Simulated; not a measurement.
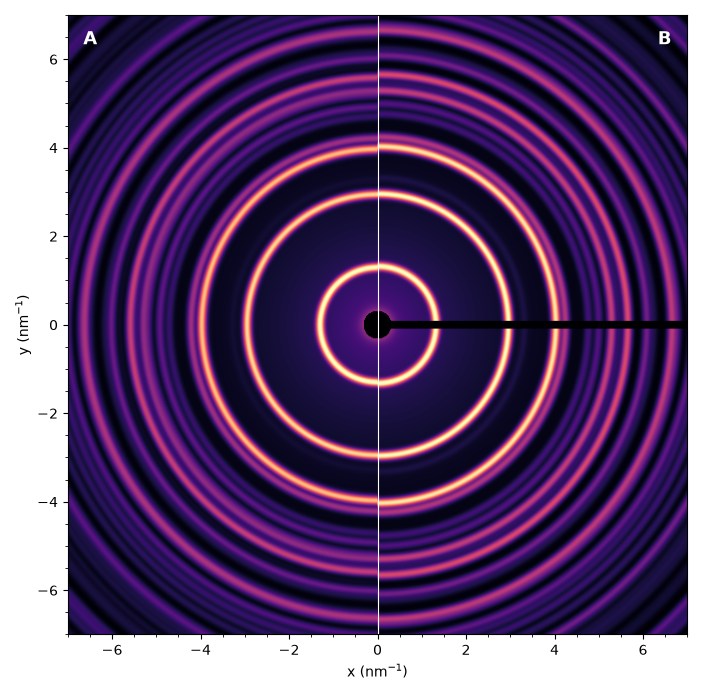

Simulated electron diffraction rings at 300 kV (λ = 0.0197 Å), scale in nm⁻¹ (radius = 1/d), for a fine-grained powder without texture. Kinematic intensities with B = 0.3 Å² for all atoms, without multiple scattering; brightness goes as intensity to the power 0.5, clipped at the top. Reflections closer than the ring width show as one ring. The left and right halves show two different samples, each scaled to its strongest ring.

Both are FeClO in Pmmn, with cells of different size. Origins: A, the end point of a relaxation (final pressure about 4 GPa) with the program, DFT, PAW plane waves, r2scan+U; B, the end point of a relaxation (final pressure about 5 GPa) with DFT, PAW plane waves, pbe+U.

Which half has the larger cell, and by how much?

Answer. Half A: the volume of B is 3.0 % smaller than that of A, and a larger cell draws the rings inwards on average.
A: a = 3.325 Å, b = 3.779 Å, c = 7.708 Å, α = 90.00°, β = 90.00°, γ = 90.00°; 001 at 1.30 nm⁻¹ (d = 7.71 Å), 011 at 2.95 nm⁻¹ (d = 3.39 Å), 102 at 3.97 nm⁻¹ (d = 2.52 Å), 111 at 4.21 nm⁻¹ (d = 2.37 Å).
B: a = 3.286 Å, b = 3.777 Å, c = 7.567 Å, α = 90.00°, β = 90.00°, γ = 90.00°; 001 at 1.32 nm⁻¹ (d = 7.57 Å), 011 at 2.96 nm⁻¹ (d = 3.38 Å), 102 at 4.03 nm⁻¹ (d = 2.48 Å), 111 at 4.24 nm⁻¹ (d = 2.36 Å).

Cost: of two timed runs behind this (inputs of 6 atoms), the shorter needed 3.1 min of wall time and the longer 5.4 min, on 2 threads of Arm Neoverse V2 (where recorded). Launch command: `dft run input.yaml --threads 2 --pin off --max-ram 4096MiB --backend cpu --events-out ev --progress --plain --runs-dir out`. Some hosts were shared with other jobs. The program was a development build.
